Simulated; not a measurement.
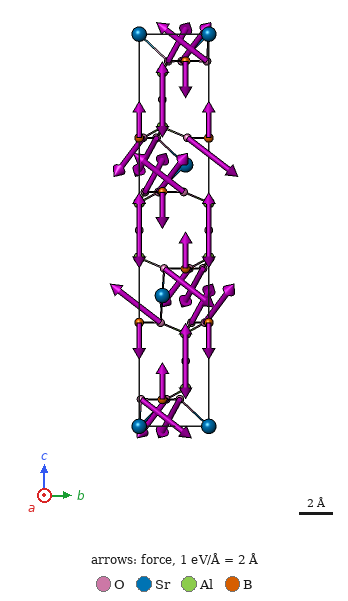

Starting geometry of solid SrAl2B2O7 (set up in R32) with the computed forces as purple arrows. A ball-and-stick model of the conventional cell (3 times the calculation's cell), seen along the a axis. Lengths and directions refer to the drawn axes.

The start goes back to a measured structure.

All numbers below come from an electronic-structure code, DFT, PAW plane waves, PBE. Settings: plane-wave cutoff 420 eV; k-point mesh 5 × 5 × 5; occupations gaussian; smearing width 0.0794 eV; no spin polarisation; cell and atoms relaxed; at most 80 steps.

> Is this structure relaxed? If not, where do the atoms go?

It isn't relaxed: the largest force vector, on Al atoms, is 2.02 eV/Å. The final displacements follow the starting forces only in part (cosine between the two patterns 0.71). After 8 accepted moves (10 points after the start) the energy has fallen by 35.0 meV per atom. Largest force component: 2 eV/Å at the start, 0.0056 eV/Å at the end. The pressure goes from 3.21 to −0.01 GPa. At 2 points the geometry stayed and the basis and grid were re-selected for the new cell (energy shift of 1.4 meV per atom at most each time). The largest moves relative to the cell, 0.074 Å, are those of O atoms. Largest moves by element: O 0.074 Å, Al 0.027 Å, B 0.002 Å. Sr stays in place. The volume changes by +2.8 %, with a = b 4.913 → 4.937 Å (+0.5 %), c 23.979 → 24.396 Å (+1.7 %). Among the contacts that change: Al–O 1.731 → 1.793 Å, O–Sr 2.583 → 2.571 Å, B–O 1.391 → 1.381 Å. Among the angles between lasting bonds that change: O–Al–O 106.7° → 103.3°, O–Al–O 112.1° → 115.1°, Al–O–B 137.6° → 134.8°. The space group stays R32 (No. 155).

Cost: the run behind this (12 atoms in its input) took 35 s of wall time on 2 threads of AMD EPYC 9R45 (Zen 5), with a peak memory of 0.54 GiB. Launch command: `dft run input.yaml --threads 2 --pin off --max-ram 3584MiB --backend cpu --events-out ev --progress --plain --runs-dir out`. The host was shared with other jobs. The program was a development build.
